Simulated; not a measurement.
Single-point calculation of Nb$_{4}$N$_{4}$F

- system: Nb$_{4}$N$_{4}$F (slab, 9 atoms in the cell)
- method: DFT, PBEsol, plane waves, PAW

The structure derives from an entry of the Crystallography Open Database.

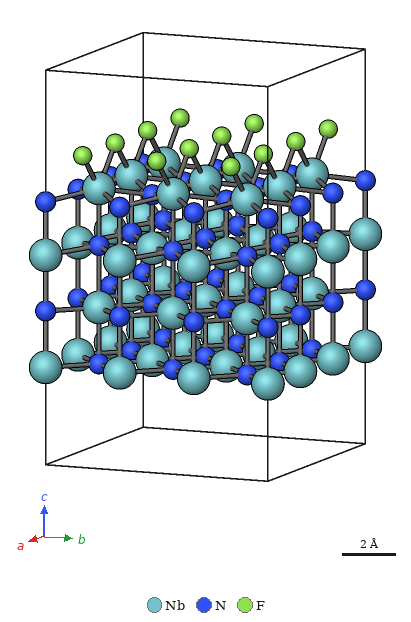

*The structure as given in the input (ball-and-stick view of the 3 × 3 repeat of the cell, with the vacuum cut short, seen slightly off an axis). An atom can appear more than once, as a periodic image.*

**Input**
```yaml
crystal:
  lattice:
    - [3.0974787953, 0.0, 0.0]
    - [0.0, 3.0974787953, 0.0]
    - [0.0, 0.0, 25.5707447823]
  atoms:
    - { symbol: Nb, position: [0.0, 0.0, 0.3324111234] }
    - { symbol: "N", position: [0.5, 0.5, 0.3324111234] }
    - { symbol: Nb, position: [0.5, 0.5, 0.4180655805] }
    - { symbol: "N", position: [0.0, 0.0, 0.4180655805] }
    - { symbol: Nb, position: [0.0, 0.0, 0.5027238053] }
    - { symbol: "N", position: [0.5, 0.5, 0.5122901645] }
    - { symbol: Nb, position: [0.5, 0.5, 0.5989186031] }
    - { symbol: "N", position: [0.0, 0.0, 0.5839357552] }
    - { symbol: F, position: [1.0, 0.5, 0.6581538023] }
basis:
  ecutwfc: 420
kpoints:
  mp_grid: { grid: [9, 9, 1] }
hamiltonian:
  xc: pbesol
scf:
  occupations: { method: fixed }
  max_iter: 100
output:
  forces: true
  eigenvalues: true
efield:
  axis: 3
  dipole_correction: true
  ramp_width: 0.04
```

Command:
```bash
dft run input.yaml --threads 2 --pin off --max-ram 5120MiB --backend cpu --events-out ev --progress --plain --runs-dir out
```

**Output**
```
Error: inconsistent input (scf.occupations.method, magnetization): a σ = 0 step fill (method: fixed, or a smearing width below the step floor) cannot realise an odd electron count (79) without a locked total moment — the per-k integer fill puts the same N_el/2 bands in each spin channel; set magnetization.spin_polarized: true with magnetization.spin_locking.lock_magnetization: hard and an odd magnetization.initial_magnetization (the unpaired electron then fills one channel), or use a smearing method with a finite width, such as fermi_dirac
```

**Outcome**

```csv
quantity,value
outcome,refused by the program
hardware,"2 threads of Intel Xeon (Granite Rapids), 32 GiB of memory available, shared host"
```

The input was spoiled on purpose: fixed occupations whatever the gap (`scf.occupations`). Fixed occupations are valid only where a gap stays open. The program refused the input: “inconsistent input (scf.occupations.method, magnetization): a σ = 0 step fill (method: fixed, or a smearing width below the step floor) cannot realise an odd electron count (79) without a locked total moment — the per-k integer fill puts the same N_el/2 bands in each spin channel …”

Time and hardware: the run behind this (9 atoms in its input) lasted 0.08 s of wall time on 2 threads of Intel Xeon 6975P-C (Granite Rapids). The machine was shared, and the program was a development build.
